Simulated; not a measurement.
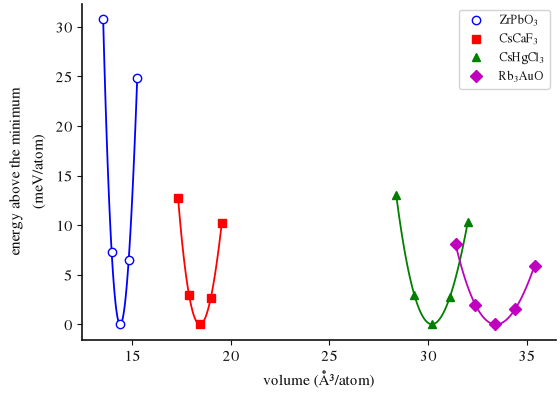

The figure shows the energy above the minimum against volume, with one curve for each compound, for CsCaF₃, CsHgCl₃, Rb₃AuO and ZrPbO₃ (all in space group Pm-3m (No. 221)).

Computed with an electronic-structure code: third-order Birch-Murnaghan fit to density functional energies at scaled volumes of the given relaxed cell, shape and atoms relaxed at each volume (as far as symmetry leaves them free); energies count from the fitted minimum; plane waves with PAW datasets, Γ-centred k mesh. Level: r2SCAN, no spin polarisation.

wave cutoff 500 eV; occupations Gaussian.

Settings that differ: ZrPbO3: k mesh 6×6×6, smearing width 0.02 eV; CsCaF3: k mesh 6×6×6, smearing width 0.02 eV; CsHgCl3: k mesh 8×8×8, smearing width 0.1 eV; Rb3AuO: k mesh 8×8×8, smearing width 0.01 eV.

**Order the curves by fitted equilibrium volume, smallest first.**

ZrPbO₃ 14.39, CsCaF₃ 18.43, CsHgCl₃ 30.20, Rb₃AuO 33.44 Å³/atom.

**Order the curves by fitted bulk modulus, smallest first.**

Rb₃AuO 18, CsHgCl₃ 34, CsCaF₃ 55, ZrPbO₃ 170 GPa.

Note: a crossing between the sampled k points may be missed (Rb3AuO).

The computed values:

ZrPbO₃:
```tsv
volume (Å³/atom)	energy above the minimum (meV/atom)
13.530	30.8
13.962	7.3
14.394	0.0
14.825	6.5
15.257	24.8
```

CsCaF₃:
```tsv
volume (Å³/atom)	energy above the minimum (meV/atom)
17.329	12.7
17.882	3.0
18.435	0.0
18.988	2.7
19.542	10.2
```

CsHgCl₃:
```tsv
volume (Å³/atom)	energy above the minimum (meV/atom)
28.390	13.0
29.296	3.0
30.202	0.0
31.108	2.8
32.014	10.3
```

Rb₃AuO:
```tsv
volume (Å³/atom)	energy above the minimum (meV/atom)
31.391	8.1
32.393	2.0
33.394	0.0
34.396	1.5
35.398	5.9
```

Wall times with 5 atoms in the input, where recorded: r2SCAN single point (16 runs), 5 to 34 s each; r2SCAN cell relaxation (4 runs), 23 s to 1.9 min each. They ran on one thread of Arm Neoverse V2. Launch command: `dft run input.yaml --threads 1 --pin off --max-ram 2560MiB --backend cpu --events-out ev --progress --plain --runs-dir out`. This isn't a like-for-like benchmark. The hosts were shared, and the program was a development build.
